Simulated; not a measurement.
A series of calculations on Al2Cu

**1. Relaxation**

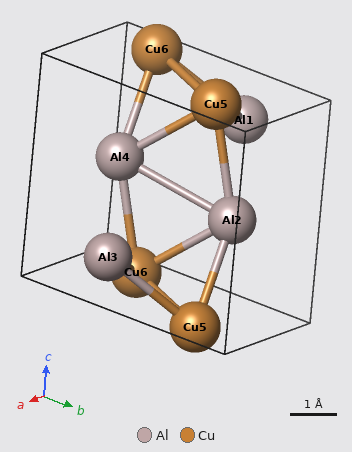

Solid Al2Cu (set up in I4/mcm), before the relaxation. A ball-and-stick model of the cell of the calculation, seen slightly off an axis.

The calculation used DFT PBEsol, scalar-relativistic, plane waves, PAW.

The input:
```yaml
crystal:
  lattice:
    - [-3.0335, 3.0335, 2.4385]
    - [3.0335, -3.0335, 2.4385]
    - [3.0335, 3.0335, -2.4385]
  atoms:
    - { symbol: Al, position: [0.1581, 0.6581, 0.8162] }
    - { symbol: Al, position: [0.6581, 0.8419, 0.5] }
    - { symbol: Al, position: [0.8419, 0.3419, 0.1838] }
    - { symbol: Al, position: [0.3419, 0.1581, 0.5] }
    - { symbol: Cu, position: [0.75, 0.75, 0.0] }
    - { symbol: Cu, position: [0.25, 0.25, 0.0] }
basis:
  ecutwfc: 420
kpoints:
  mp_grid: { grid: [10, 10, 10] }
hamiltonian:
  xc: pbesol
scf:
  occupations: { method: gaussian, width: 0.1 }
output:
  forces: true
  stress: true
  eigenvalues: true
  write_density: true
  write_potential: true
  elf: true
  volumetric_format: npy
relax:
  adjacent_minimum: "off"
  f_tol: 0.005
  max_steps: 80
  cell: { stress_tol: 0.05 }
```

Command:
```bash
dft run input.yaml --threads 4 --pin off --max-ram 10240MiB --backend cpu --events-out ev --progress --plain --runs-dir out
```

Q: What does the optimiser find from here?

A: The energy falls by 37.2 meV per cell of the calculation in 3 accepted moves (4 points after the start). The largest force component goes from 0.069 to 0.00034 eV/Å. The pressure goes from −3.56 to −0.01 GPa. The SCF was repeated once at an unchanged geometry on a basis and grid sized afresh for the cell, which shifted the energy by 1.0 meV per cell of the calculation at most. The largest moves relative to the cell, 0.010 Å, are those of Al1, Al2, Al3 and Al4. Al4 goes along [−1 1 0]. Cu stays in place. Cell: a = b = c 4.935 → 4.877 Å (−1.2 %), γ 120.8° → 120.7°. Volume −3.4 %. Some distances before and after: Al1–Al3 2.904 → 2.862 Å, Al1–Cu5 2.590 → 2.557 Å, Cu5–Cu6 2.438 → 2.414 Å, Al1–Al3 (another image) 2.713 → 2.701 Å. The space group stays I4/mcm (No. 140).

Step by step:

```csv
step,"E − E(0), meV/atom","largest force component, eV/Å","pressure, GPa","volume, Å³/atom",note
0,0.00,0.0695,-3.56,14.960,
1,-5.94,0.0454,-0.76,14.548,
2,-6.37,0.0010,0.06,14.442,
3,-6.37,0.0004,0.00,14.450,
4,-6.21,0.0003,-0.01,14.450,"same geometry, new basis"
```

The end point in the same view:

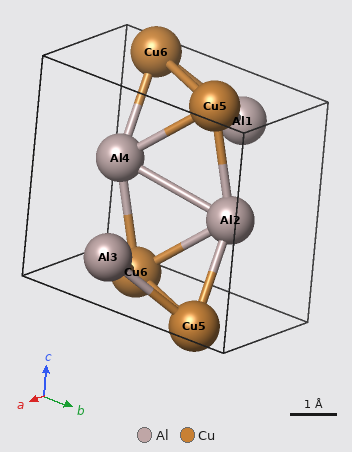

**2. Relaxation**

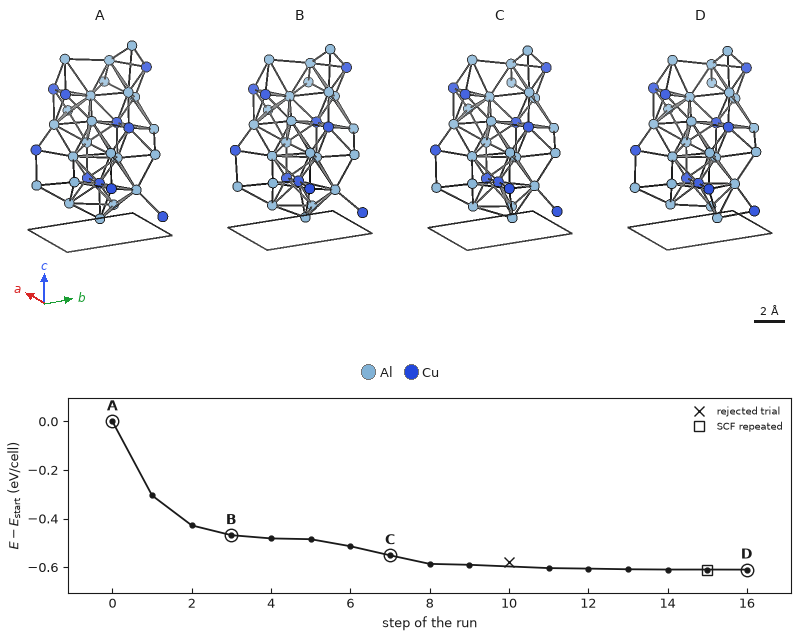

Frames of a relaxation of a slab of composition Al2Cu (cut from the I4/mcm phase), marked on the history of the run. The picture is a ball-and-stick view of the cell of the calculation, outlined in the plane, without the vacuum (origin shifted), seen from a free direction.

Case: (2 1 1) slab, atoms relaxed. The slab is the (2 1 1) face of Al2Cu.

All numbers below come from DFT PBEsol, scalar-relativistic, plane waves, PAW.

Input
```yaml
crystal:
  lattice:
    - [4.8770547107, 0.0, 0.0]
    - [-1.2927004758, 7.5864558207, 0.0]
    - [0.0, 0.0, 26.3948762971]
  atoms:
    - { symbol: Al, position: [0.915446308, 0.1976047948, 0.2841460561] }
    - { symbol: Cu, position: [0.5413528716, 0.6560146537, 0.292196548] }
    - { symbol: Cu, position: [0.2355881193, 0.4266910894, 0.3365860947] }
    - { symbol: Al, position: [0.8614946828, 0.8851009483, 0.3446365867] }
    - { symbol: Al, position: [0.4148238464, 0.1407778635, 0.3568241655] }
    - { symbol: Al, position: [0.7505876399, 0.4832807512, 0.3607375706] }
    - { symbol: Al, position: [0.3039168034, 0.7389576663, 0.3729251494] }
    - { symbol: Cu, position: [0.929823367, 0.1973675252, 0.3809756414] }
    - { symbol: Cu, position: [0.6240586147, 0.968043961, 0.425365188] }
    - { symbol: Al, position: [0.2499651782, 0.4264538199, 0.43341568] }
    - { symbol: Al, position: [0.8032943418, 0.6821307351, 0.4456032588] }
    - { symbol: Al, position: [0.1390581353, 0.0246336227, 0.4495166639] }
    - { symbol: Al, position: [0.6923872988, 0.2803105379, 0.4617042427] }
    - { symbol: Cu, position: [0.3182938624, 0.7387203968, 0.4697547347] }
    - { symbol: Cu, position: [0.0125291101, 0.5093968326, 0.5141442814] }
    - { symbol: Al, position: [0.6384356736, 0.9678066914, 0.5221947733] }
    - { symbol: Al, position: [0.1917648372, 0.2234836066, 0.5343823522] }
    - { symbol: Al, position: [0.5275286307, 0.5659864943, 0.5382957573] }
    - { symbol: Al, position: [0.0808577942, 0.8216634094, 0.5504833361] }
    - { symbol: Cu, position: [0.7067643578, 0.2800732683, 0.558533828] }
    - { symbol: Cu, position: [0.4009996055, 0.0507497041, 0.6029233747] }
    - { symbol: Al, position: [0.0269061691, 0.509159563, 0.6109738667] }
    - { symbol: Al, position: [0.5802353326, 0.7648364782, 0.6231614455] }
    - { symbol: Al, position: [0.9159991261, 0.1073393658, 0.6270748506] }
    - { symbol: Al, position: [0.4693282896, 0.363016281, 0.6392624294] }
    - { symbol: Cu, position: [0.0952348532, 0.8214261399, 0.6473129214] }
    - { symbol: Cu, position: [0.7894701009, 0.5921025757, 0.6917024681] }
    - { symbol: Al, position: [0.4153766645, 0.0505124346, 0.69975296] }
    - { symbol: Al, position: [0.968705828, 0.3061893497, 0.7119405389] }
    - { symbol: Al, position: [0.3044696215, 0.6486922374, 0.7158539439] }
basis:
  ecutwfc: 420
kpoints:
  mp_grid: { grid: [7, 5, 1] }
hamiltonian:
  xc: pbesol
scf:
  occupations: { method: gaussian, width: 0.1 }
output:
  forces: true
  eigenvalues: true
  write_density: true
  write_potential: true
  elf: true
  volumetric_format: npy
relax:
  adjacent_minimum: "off"
  f_tol: 0.02
  max_steps: 60
efield:
  axis: 3
  dipole_correction: true
  ramp_width: 0.04
```

Run as
```bash
dft run input.yaml --threads 4 --pin off --max-ram 10240MiB --backend cpu --events-out ev --progress --plain --runs-dir out
```

### Describe the path.

Over 14 accepted moves (16 points after the start) the energy falls by 0.610 eV per cell of the calculation. Largest force component: 0.83 eV/Å at the start, 0.0077 eV/Å at the end. The line search rejected the trial step at point 10 of the run, counted from 0. 1 step only repeated the SCF at the same geometry. The atom that moves furthest relative to the structure's centre is Al1 (1.20 Å at 82° to the normal (+c side)). By element the largest moves are Al 1.20 Å, Cu 0.73 Å. The lattice vectors keep their values. Among the contacts that change: Al1–Cu2 4.240 → 2.575 Å, Al1–Al4 2.862 → 3.523 Å, Al1–Al6 3.188 → 2.608 Å, Al24–Al28 3.078 → 3.600 Å. Bond angles that change, for instance: Cu2–Al4–Al7 107.5° → 86.8°, Cu2–Al6–Cu3 111.9° → 92.3°, Cu27–Al30–Al29 103.7° → 122.6°. Cost: 19 min on 4 threads of Intel(R) Xeon(R) Platinum 8488C (Sapphire Rapids), with other jobs on the host, peak memory 4.1 GiB. Energy changes below include the shifts from bases selected anew. From step 0 to 3: Al1 moves most (0.42 Å), energy −0.468 eV per cell of the calculation. From step 3 to 7: Al1 moves most (0.47 Å), energy −82.8 meV per cell of the calculation. From step 7 to 16: Al1 moves most (0.34 Å), energy −58.9 meV per cell of the calculation.

**3. A change**

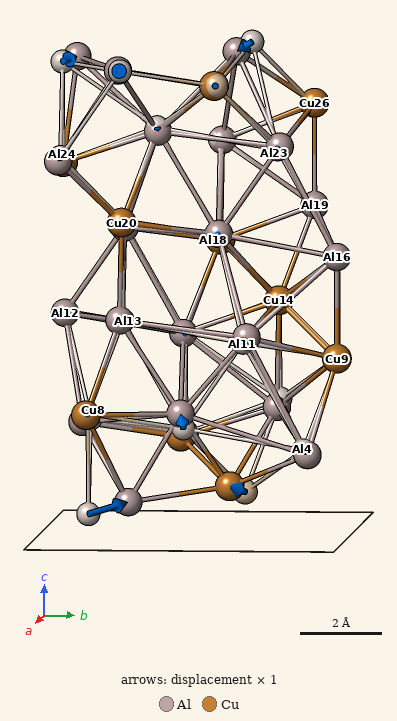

A (2 1 1) slab of Al2Cu as cut from the relaxed bulk, drawn pale, and a changed version of it, drawn solid. The blue arrows show how the atoms are displaced, at true length. Style: ball-and-stick. Shown: the cell of the calculation, outlined in the plane, without the vacuum, slightly off an axis.

Computed with an electronic-structure code, DFT PBEsol, scalar-relativistic, plane waves, PAW. Set-up: plane-wave cutoff 420 eV; occupations gaussian; smearing width 0.1 eV; no spin polarisation. The k-mesh is chosen for each cell (7×5×15, 7×5×1).

**What was done to the structure, and with what result?**

The atoms of the slab are relaxed at the bulk's in-plane cell. The surface energy (mean of the two faces) falls from 1.80 to 1.66 J/m². The top spacing, between the Al2 and AlCu planes, goes from 0.48 to 0.29 Å (−39.6 %), the bottom one (AlCu to AlCu) from 1.38 to 1.09 Å (−21.4 %). The top plane rumples by 0.09 Å. The cell stays as it was. The largest move relative to the structure's centre is that of an Al atom, 1.20 Å at 82° to the normal (+c side). Largest moves by element: Al 1.20 Å, Cu 0.73 Å. Near-neighbour distances before and after: Al–Cu 4.240 → 2.575 Å, Al–Al 3.078 → 2.679 to 3.750 Å, Al–Al 2.862 → 2.766 to 3.523 Å, Al–Al 3.188 → 2.608 to 3.144 Å.
